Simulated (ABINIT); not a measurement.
Run report: TmP, geometry relaxation (part 3 of 3)

Continued. System: TmP (Fm-3m, 2 atoms in the cell). Method: Kohn-Sham DFT of a periodic cell, LDA-Teter, DFT+U, JTH PAW LDA v2.0, spin-polarised (ABINIT 10.8.3); cutoff 544.23 eV, 6×6×6 k-mesh, fermi-dirac of 0.05 eV, collinear spins. The structure derives from a Materials Project entry.

Geometry of the input (Å; fractional positions):
```
0.0000  2.7878  2.7878
2.7878  0.0000  2.7878
2.7878  2.7878  0.0000
Tm 0.0000  0.0000  0.0000
P  0.5000  0.5000  0.5000
```

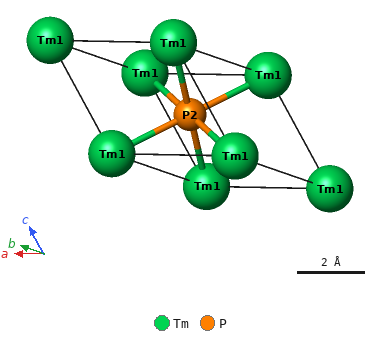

**Figure 1.** The geometry at step 2 of the log (ball-and-stick view of the cell of the calculation, seen at an oblique angle; atoms are numbered from 1 in the order of the input).

## Log, continued
```
 Occupation matrix for spin  1
     0.99285    0.00000    0.00045    0.00000    0.00000    0.00000    0.00000
     0.00000    0.99191    0.00000    0.00000    0.00000    0.00000    0.00000
     0.00045    0.00000    0.99262    0.00000    0.00000    0.00000    0.00000
     0.00000    0.00000    0.00000    0.99320    0.00000    0.00000    0.00000
     0.00000    0.00000    0.00000    0.00000    0.99262    0.00000   -0.00045
     0.00000    0.00000    0.00000    0.00000    0.00000    0.99227    0.00000
     0.00000    0.00000    0.00000    0.00000   -0.00045    0.00000    0.99285

 Occupation matrix for spin  2
     0.64421    0.00000   -0.26784    0.00000    0.00000    0.00000    0.00000
     0.00000    0.98995    0.00000    0.00000    0.00000    0.00000    0.00000
    -0.26784    0.00000    0.78253    0.00000    0.00000    0.00000    0.00000
     0.00000    0.00000    0.00000    0.43674    0.00000    0.00000    0.00000
     0.00000    0.00000    0.00000    0.00000    0.78253    0.00000    0.26784
     0.00000    0.00000    0.00000    0.00000    0.00000    0.99000    0.00000
     0.00000    0.00000    0.00000    0.00000    0.26784    0.00000    0.64421

---OUTPUT-----------------------------------------------------------------------

 Cartesian coordinates (xcart) [bohr]
  0.00000000000000E+00  0.00000000000000E+00  0.00000000000000E+00
  5.24015900984263E+00  5.24015900984263E+00  5.24015900984263E+00
 Reduced coordinates (xred)
  0.00000000000000E+00  0.00000000000000E+00  0.00000000000000E+00
  5.00000000000000E-01  5.00000000000000E-01  5.00000000000000E-01
 Cartesian forces (fcart) [Ha/bohr]; max,rms= 0.00000E+00 0.00000E+00 (free atoms)
 -0.00000000000000E+00 -0.00000000000000E+00 -0.00000000000000E+00
 -0.00000000000000E+00 -0.00000000000000E+00 -0.00000000000000E+00
 Gradient of E wrt nuclear positions in reduced coordinates (gred)
  0.00000000000000E+00  0.00000000000000E+00  0.00000000000000E+00
  0.00000000000000E+00  0.00000000000000E+00  0.00000000000000E+00
 Scale of Primitive Cell (acell) [bohr]
  7.41070394071102E+00  7.41070394071102E+00  7.41070394071102E+00
 Real space primitive translations (rprimd) [bohr]
  0.00000000000000E+00  5.24015900984263E+00  5.24015900984263E+00
  5.24015900984263E+00  0.00000000000000E+00  5.24015900984263E+00
  5.24015900984263E+00  5.24015900984263E+00  0.00000000000000E+00
 Unitary Cell Volume (ucvol) [Bohr^3]=  2.87781844966872E+02
 Angles (23,13,12)= [degrees]
  6.00000000000000E+01  6.00000000000000E+01  6.00000000000000E+01
 Lengths [Bohr]
  7.41070394071102E+00  7.41070394071102E+00  7.41070394071102E+00
 Stress tensor in cartesian coordinates (strten) [Ha/bohr^3]
 -2.62868833738467E-07  0.00000000000000E+00  0.00000000000000E+00
  0.00000000000000E+00 -2.62868833741936E-07  0.00000000000000E+00
  0.00000000000000E+00  0.00000000000000E+00 -2.62868833734997E-07
 Total energy (etotal) [Ha]= -2.27399717292917E+02

 Difference of energy with previous step (new-old):
           Absolute (Ha)=-5.67606E-05
           Relative     =-2.49607E-07

--- Iteration: ( 4/50) Internal Cycle: (1/1)
--------------------------------------------------------------------------------

---SELF-CONSISTENT-FIELD CONVERGENCE--------------------------------------------

--- !BeginCycle
iteration_state: {dtset: 1, itime: 4, icycle: 1, }
solver: {iscf: 17, nstep: 80, nline: 4, wfoptalg: 10, }
tolerances: {tolvrs: 1.00E-10, }
...

     iter   Etot(hartree)      deltaE(h)  residm     nres2   difmagsph maxmagsph
 ETOT  1  -227.39971931670    -2.274E+02 1.044E-06 1.850E-03 1.728E+00 1.728E+00
 ETOT  2  -227.39985436273    -1.350E-04 3.929E-07 1.540E-01 8.518E-02 1.643E+00
 ETOT  3  -227.39971602222     1.383E-04 3.526E-04 1.153E-04 7.770E-02 1.721E+00
 ETOT  4  -227.39971730886    -1.287E-06 3.081E-07 6.668E-06 5.530E-05 1.721E+00
 ETOT  5  -227.39971730996    -1.092E-09 8.247E-08 2.601E-05 8.257E-04 1.722E+00
 ETOT  6  -227.39971731636    -6.407E-09 2.522E-07 2.044E-05 1.794E-03 1.720E+00
 ETOT  7  -227.39971731178     4.582E-09 3.070E-08 1.687E-05 1.261E-04 1.720E+00
 ETOT  8  -227.39971730650     5.285E-09 1.875E-08 9.717E-06 1.622E-04 1.720E+00
 ETOT  9  -227.39971729632     1.017E-08 3.406E-08 8.672E-08 5.291E-04 1.721E+00
 ETOT 10  -227.39971729712    -7.923E-10 1.197E-08 5.116E-08 4.592E-06 1.721E+00
 ETOT 11  -227.39971729709     2.342E-11 1.726E-08 4.321E-09 3.103E-05 1.721E+00
 ETOT 12  -227.39971729712    -2.331E-11 2.050E-08 3.271E-09 1.164E-06 1.721E+00
 ETOT 13  -227.39971729711     7.930E-12 2.962E-08 1.838E-09 5.854E-07 1.721E+00
 ETOT 14  -227.39971729711    -5.429E-12 1.519E-08 6.379E-09 1.855E-05 1.721E+00
 ETOT 15  -227.39971729711     4.889E-12 2.394E-08 5.369E-11 1.253E-05 1.721E+00

 At SCF step   15       nres2   =  5.37E-11 < tolvrs=  1.00E-10 =>converged.

 Cartesian components of stress tensor (hartree/bohr^3)
  sigma(1 1)= -2.72146863E-08  sigma(3 2)=  0.00000000E+00
  sigma(2 2)= -2.72146863E-08  sigma(3 1)=  0.00000000E+00
  sigma(3 3)= -2.72146863E-08  sigma(2 1)=  0.00000000E+00

--- !ResultsGS
iteration_state: {dtset: 1, itime: 4, icycle: 1, }
comment   : Summary of ground state results
lattice_vectors:
- [  0.0000000,   5.2403299,   5.2403299, ]
- [  5.2403299,   0.0000000,   5.2403299, ]
- [  5.2403299,   5.2403299,   0.0000000, ]
lattice_lengths: [   7.41095,    7.41095,    7.41095, ]
lattice_angles: [ 60.000,  60.000,  60.000, ] # degrees, (23, 13, 12)
lattice_volume:   2.8781000E+02
convergence: {deltae:  4.889E-12, res2:  5.369E-11, residm:  2.394E-08, diffor: null, }
etotal    :  -2.27399717E+02
entropy   :   0.00000000E+00
fermie    :   1.74064442E-01
cartesian_stress_tensor: # hartree/bohr^3
- [ -2.72146863E-08,   0.00000000E+00,   0.00000000E+00, ]
- [  0.00000000E+00,  -2.72146863E-08,   0.00000000E+00, ]
- [  0.00000000E+00,   0.00000000E+00,  -2.72146863E-08, ]
pressure_GPa:   8.0068E-04
xred      :
- [  0.0000E+00,   0.0000E+00,   0.0000E+00, Tm]
- [  5.0000E-01,   5.0000E-01,   5.0000E-01,  P]
cartesian_forces: # hartree/bohr
- [ -0.00000000E+00,  -0.00000000E+00,  -0.00000000E+00, ]
- [ -0.00000000E+00,  -0.00000000E+00,  -0.00000000E+00, ]
force_length_stats: {min:   0.00000000E+00, max:   0.00000000E+00, mean:   0.00000000E+00, }
...

 Integrated electronic and magnetization densities in atomic spheres:
 ------------------------------------------------------------------------------------------------------------
 Radius=ratsph(iatom), smearing ratsm=  0.0000. Diff(up-dn)=approximate z local magnetic moment.
    Atom    Radius    up_density   dn_density  Total(up+dn)  Diff(up-dn)
    1 Tm   2.51096    11.261023     9.540390     20.801413     1.720632
    2  P   1.60765     0.817725     0.795615      1.613340     0.022110
 ------------------------------------------------------------------------------------------------------------
  Sum:                12.078747    10.336006     22.414753     1.742742
 Total magnetization (from the atomic spheres):                1.742742
 Total magnetization (exact up - dn):                          1.825787

 ---------- DFT+U DATA ---------------------------------------------------

 ====== For Atom     1, occupations for correlated orbitals. lpawu =   3

 Atom   1. Occ. for lpawu and for spin  1 =   6.94832
 Atom   1. Occ. for lpawu and for spin  2 =   5.27022
 => On atom   1,  local Mag. for lpawu is       -1.678099

 == Occupation matrix for correlated orbitals:

 Occupation matrix for spin  1
     0.99285    0.00000    0.00045    0.00000    0.00000    0.00000    0.00000
     0.00000    0.99191    0.00000    0.00000    0.00000    0.00000    0.00000
     0.00045    0.00000    0.99262    0.00000    0.00000    0.00000    0.00000
     0.00000    0.00000    0.00000    0.99320    0.00000    0.00000    0.00000
     0.00000    0.00000    0.00000    0.00000    0.99262    0.00000   -0.00045
     0.00000    0.00000    0.00000    0.00000    0.00000    0.99227    0.00000
     0.00000    0.00000    0.00000    0.00000   -0.00045    0.00000    0.99285

 Occupation matrix for spin  2
     0.64422    0.00000   -0.26784    0.00000    0.00000    0.00000    0.00000
     0.00000    0.98995    0.00000    0.00000    0.00000    0.00000    0.00000
    -0.26784    0.00000    0.78253    0.00000    0.00000    0.00000    0.00000
     0.00000    0.00000    0.00000    0.43676    0.00000    0.00000    0.00000
     0.00000    0.00000    0.00000    0.00000    0.78253    0.00000    0.26784
     0.00000    0.00000    0.00000    0.00000    0.00000    0.99000    0.00000
     0.00000    0.00000    0.00000    0.00000    0.26784    0.00000    0.64422

---OUTPUT-----------------------------------------------------------------------

 Cartesian coordinates (xcart) [bohr]
  0.00000000000000E+00  0.00000000000000E+00  0.00000000000000E+00
  5.24032989405018E+00  5.24032989405018E+00  5.24032989405018E+00
 Reduced coordinates (xred)
  0.00000000000000E+00  0.00000000000000E+00  0.00000000000000E+00
  5.00000000000000E-01  5.00000000000000E-01  5.00000000000000E-01
 Cartesian forces (fcart) [Ha/bohr]; max,rms= 0.00000E+00 0.00000E+00 (free atoms)
 -0.00000000000000E+00 -0.00000000000000E+00 -0.00000000000000E+00
 -0.00000000000000E+00 -0.00000000000000E+00 -0.00000000000000E+00
 Gradient of E wrt nuclear positions in reduced coordinates (gred)
  0.00000000000000E+00  0.00000000000000E+00  0.00000000000000E+00
  0.00000000000000E+00  0.00000000000000E+00  0.00000000000000E+00
 Scale of Primitive Cell (acell) [bohr]
  7.41094560747493E+00  7.41094560747493E+00  7.41094560747493E+00
 Real space primitive translations (rprimd) [bohr]
  0.00000000000000E+00  5.24032989405018E+00  5.24032989405018E+00
  5.24032989405018E+00  0.00000000000000E+00  5.24032989405018E+00
  5.24032989405018E+00  5.24032989405018E+00  0.00000000000000E+00
 Unitary Cell Volume (ucvol) [Bohr^3]=  2.87810000014923E+02
 Angles (23,13,12)= [degrees]
  6.00000000000000E+01  6.00000000000000E+01  6.00000000000000E+01
 Lengths [Bohr]
  7.41094560747493E+00  7.41094560747493E+00  7.41094560747493E+00
 Stress tensor in cartesian coordinates (strten) [Ha/bohr^3]
 -2.72146862857758E-08  0.00000000000000E+00  0.00000000000000E+00
  0.00000000000000E+00 -2.72146862788369E-08  0.00000000000000E+00
  0.00000000000000E+00  0.00000000000000E+00 -2.72146862718980E-08
 Total energy (etotal) [Ha]= -2.27399717297109E+02

 Difference of energy with previous step (new-old):
           Absolute (Ha)=-4.19138E-09
           Relative     =-1.84318E-11

 At Broyd/MD step   4, gradients are converged :
  max grad (force/stress) = 2.7215E-06 < tolmxf= 2.0000E-05 ha/bohr (free atoms)

================================================================================

 ----iterations are completed or convergence reached----

 Mean square residual over all n,k,spin=   49.971E-12; max=  23.944E-09
 reduced coordinates (array xred) for    2 atoms
       0.000000000000      0.000000000000      0.000000000000
       0.500000000000      0.500000000000      0.500000000000
 rms dE/dt=  0.0000E+00; max dE/dt=  0.0000E+00; dE/dt below (all hartree)
    1       0.000000000000      0.000000000000      0.000000000000
    2       0.000000000000      0.000000000000      0.000000000000

 cartesian coordinates (angstrom) at end:
    1      0.00000000000000     0.00000000000000     0.00000000000000
    2      2.77306315566381     2.77306315566381     2.77306315566381

 cartesian forces (hartree/bohr) at end:
    1     -0.00000000000000    -0.00000000000000    -0.00000000000000
    2     -0.00000000000000    -0.00000000000000    -0.00000000000000
 frms,max,avg= 0.0000000E+00 0.0000000E+00   0.000E+00  0.000E+00  0.000E+00 h/b

 cartesian forces (eV/Angstrom) at end:
    1     -0.00000000000000    -0.00000000000000    -0.00000000000000
    2     -0.00000000000000    -0.00000000000000    -0.00000000000000
 frms,max,avg= 0.0000000E+00 0.0000000E+00   0.000E+00  0.000E+00  0.000E+00 e/A
 length scales=  7.410945607475  7.410945607475  7.410945607475 bohr
              =  3.921703524057  3.921703524057  3.921703524057 angstroms
 Fermi (or HOMO) energy (hartree) =   0.17406   Average Vxc (hartree)=  -0.38841
 Magnetization (Bohr magneton)=  1.82578890E+00
 Total spin up =  1.49128945E+01   Total spin down =  1.30871055E+01
 Eigenvalues (hartree) for nkpt=  16  k points, SPIN UP:
 kpt#   1, nband= 22, wtk=  0.00463, kpt=  0.0000  0.0000  0.0000 (reduced coord)
  -1.67632   -0.68237   -0.68237   -0.68237   -0.21017   -0.01178   -0.01178   -0.01178
   0.01507    0.01507    0.01507    0.01991    0.21449    0.21449    0.21449    0.25723
   0.25723    0.25723    0.28856    0.28856    0.35245    0.51442
      occupation numbers for kpt#   1
   1.00000    1.00000    1.00000    1.00000    1.00000    1.00000    1.00000    1.00000
   1.00000    1.00000    1.00000    1.00000    0.00000    0.00000    0.00000    0.00000
   0.00000    0.00000    0.00000    0.00000    0.00000    0.00000
 prteigrs : prtvol=0 or 1, do not print more k-points.

 Eigenvalues (hartree) for nkpt=  16  k points, SPIN DOWN:
 kpt#   1, nband= 22, wtk=  0.00463, kpt=  0.0000  0.0000  0.0000 (reduced coord)
  -1.65012   -0.66344   -0.66344   -0.66344   -0.20711    0.05402    0.05402    0.05402
   0.06183    0.15516    0.15516    0.15516    0.23704    0.23704    0.23704    0.26133
   0.26133    0.26133    0.29605    0.29605    0.35574    0.51754
      occupation numbers for kpt#   1
   1.00000    1.00000    1.00000    1.00000    1.00000    1.00000    1.00000    1.00000
   1.00000    0.99997    0.99997    0.99997    0.00000    0.00000    0.00000    0.00000
   0.00000    0.00000    0.00000    0.00000    0.00000    0.00000
 prteigrs : prtvol=0 or 1, do not print more k-points.

--- !EnergyTerms
iteration_state     : {dtset: 1, itime: 4, icycle: 1, }
comment             : Components of total free energy in Hartree
kinetic             :  1.35080133024722E+01
hartree             :  5.91468060816911E+01
xc                  : -7.17808779105971E+00
Ewald energy        : -1.33133419507732E+02
psp_core            :  8.53722143301482E+00
local_psp           : -1.29482995443537E+02
PAW spherical_terms : -3.87943216807920E+01
internal            : -2.27396783605943E+02
'-kT*entropy'       : -2.93408930274609E-03
total_energy        : -2.27399717695245E+02
total_energy_eV     : -6.18786155043236E+03
...

--- !EnergyTermsDC
iteration_state     : {dtset: 1, itime: 4, icycle: 1, }
comment             : '"Double-counting" decomposition of free energy'
band_energy         : -6.60697271428263E+00
Ewald energy        : -1.33133419507732E+02
psp_core            :  8.53722143301482E+00
xc_dc               : -5.74746311291273E+01
PAW spherical_terms : -3.87189812896791E+01
internal            : -2.27396783207806E+02
'-kT*entropy'       : -2.93408930274609E-03
total_energy_dc     : -2.27399717297109E+02
total_energy_dc_eV  : -6.18786153959851E+03
...

--- !EnergyTermsWithPAWCore
iteration_state     : {dtset: 1, itime: 4, icycle: 1, }
comment             : 'Components of total free energy, including PAW core contributions'
Total energy        : -1.39000427853134E+04
Total energy DC     : -1.39000427849152E+04
Total energy (eV)   : -3.78239433066823E+05
Total energy DC (eV): -3.78239433055989E+05
...

 Cartesian components of stress tensor (hartree/bohr^3)
  sigma(1 1)= -2.72146863E-08  sigma(3 2)=  0.00000000E+00
  sigma(2 2)= -2.72146863E-08  sigma(3 1)=  0.00000000E+00
  sigma(3 3)= -2.72146863E-08  sigma(2 1)=  0.00000000E+00

-Cartesian components of stress tensor (GPa)         [Pressure=  8.0068E-04 GPa]
- sigma(1 1)= -8.00683714E-04  sigma(3 2)=  0.00000000E+00
- sigma(2 2)= -8.00683714E-04  sigma(3 1)=  0.00000000E+00
- sigma(3 3)= -8.00683714E-04  sigma(2 1)=  0.00000000E+00

== END DATASET(S) ==============================================================
================================================================================

 -outvars: echo values of variables after computation  --------
            acell      7.4109456075E+00  7.4109456075E+00  7.4109456075E+00 Bohr
           etotal     -2.2739971730E+02
            fcart     -0.0000000000E+00 -0.0000000000E+00 -0.0000000000E+00
                      -0.0000000000E+00 -0.0000000000E+00 -0.0000000000E+00
            rprim      0.0000000000E+00  7.0710678119E-01  7.0710678119E-01
                       7.0710678119E-01  0.0000000000E+00  7.0710678119E-01
                       7.0710678119E-01  7.0710678119E-01  0.0000000000E+00
           strten     -2.7214686286E-08 -2.7214686279E-08 -2.7214686272E-08
                       0.0000000000E+00  0.0000000000E+00  0.0000000000E+00
           xangst      0.0000000000E+00  0.0000000000E+00  0.0000000000E+00
                       2.7730631557E+00  2.7730631557E+00  2.7730631557E+00
             xred      0.0000000000E+00  0.0000000000E+00  0.0000000000E+00
                       5.0000000000E-01  5.0000000000E-01  5.0000000000E-01
 Calculation completed.
```

## Trajectory as extended XYZ (Å, eV, eV/Å), 4 frames, from step=0 to step=3
```
2
Lattice="0.0000 2.7878 2.7878 2.7878 0.0000 2.7878 2.7878 2.7878 0.0000" Properties=species:S:1:pos:R:3:forces:R:3 step=0 energy=-6187.85888
Tm    0.0000    0.0000    0.0000    0.0000   0.0000   0.0000
P     2.7878    2.7878    2.7878    0.0000   0.0000   0.0000
2
Lattice="0.0000 2.7843 2.7843 2.7843 0.0000 2.7843 2.7843 2.7843 0.0000" Properties=species:S:1:pos:R:3:forces:R:3 step=1 energy=-6187.85999
Tm    0.0000    0.0000    0.0000    0.0000   0.0000   0.0000
P     2.7843    2.7843    2.7843    0.0000   0.0000   0.0000
2
Lattice="0.0000 2.7730 2.7730 2.7730 0.0000 2.7730 2.7730 2.7730 0.0000" Properties=species:S:1:pos:R:3:forces:R:3 step=2 energy=-6187.86154
Tm    0.0000    0.0000    0.0000    0.0000   0.0000   0.0000
P     2.7730    2.7730    2.7730    0.0000   0.0000   0.0000
2
Lattice="0.0000 2.7731 2.7731 2.7731 0.0000 2.7731 2.7731 2.7731 0.0000" Properties=species:S:1:pos:R:3:forces:R:3 step=3 energy=-6187.86154
Tm    0.0000    0.0000    0.0000    0.0000   0.0000   0.0000
P     2.7731    2.7731    2.7731    0.0000   0.0000   0.0000
```

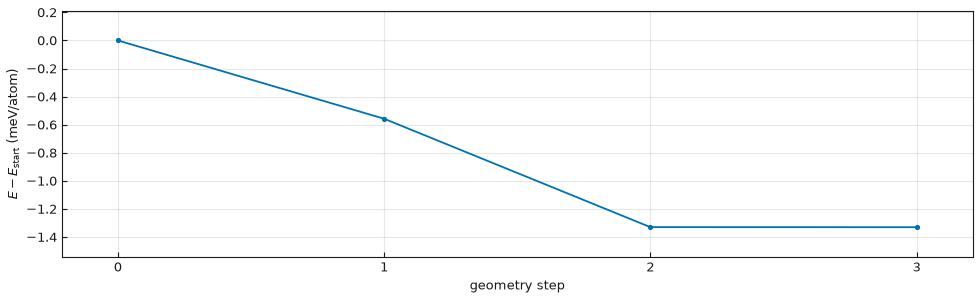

**Figure 2.** Progress of the relaxation, step by step (steps are counted from 0).

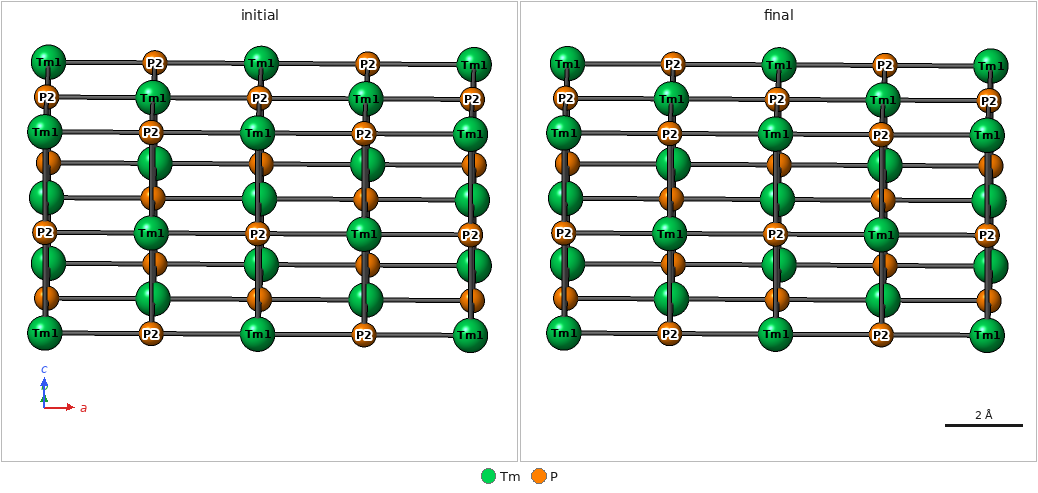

**Figure 3.** Before (left) and after (right) the relaxation, at one scale (ball-and-stick view of the cell 4 times as large as that of the calculation, set on its symmetry axes, repeated 2 × 1 × 1, seen at an oblique angle). The atoms keep their places relative to the cell (all moves are under 0.005 Å). Cell: a = b = c 5.576 → 5.546 Å (−0.5 %). Volume −1.6 %. Among the contacts that change: Tm1–P2 2.788 → 2.773 Å. The space group stays Fm-3m (No. 225). The energy falls by 1.3 meV per atom in 3 geometry steps. All forces vanish by symmetry, so only the cell relaxes. (Atoms are counted from 1 in the order of the input.)

## Summary

- outcome: converged
- space group (tolerance 0.01 Å): Fm-3m (225)
- electrons treated: 28
- free energy: −6187.8615 eV
- Fermi energy: 4.737 eV
- gap on the k-point mesh: none (metallic)
- net moment of the cell: 1.83 μB
- pressure: 0.00 GPa
- final volume: 42.65 Å³
- largest force (length of the vector) at the end: under 0.001 eV/Å
- final cell: a = 3.922 Å, b = 3.922 Å, c = 3.922 Å, α = 60.00°, β = 60.00°, γ = 60.00°
- wall time: 7 min
- peak memory: 0.17 GiB

DFT+U on an f shell has many self-consistent states, and spin–orbit coupling is left out here.

Hardware: one thread of Arm Neoverse V1. The host was shared with other jobs.
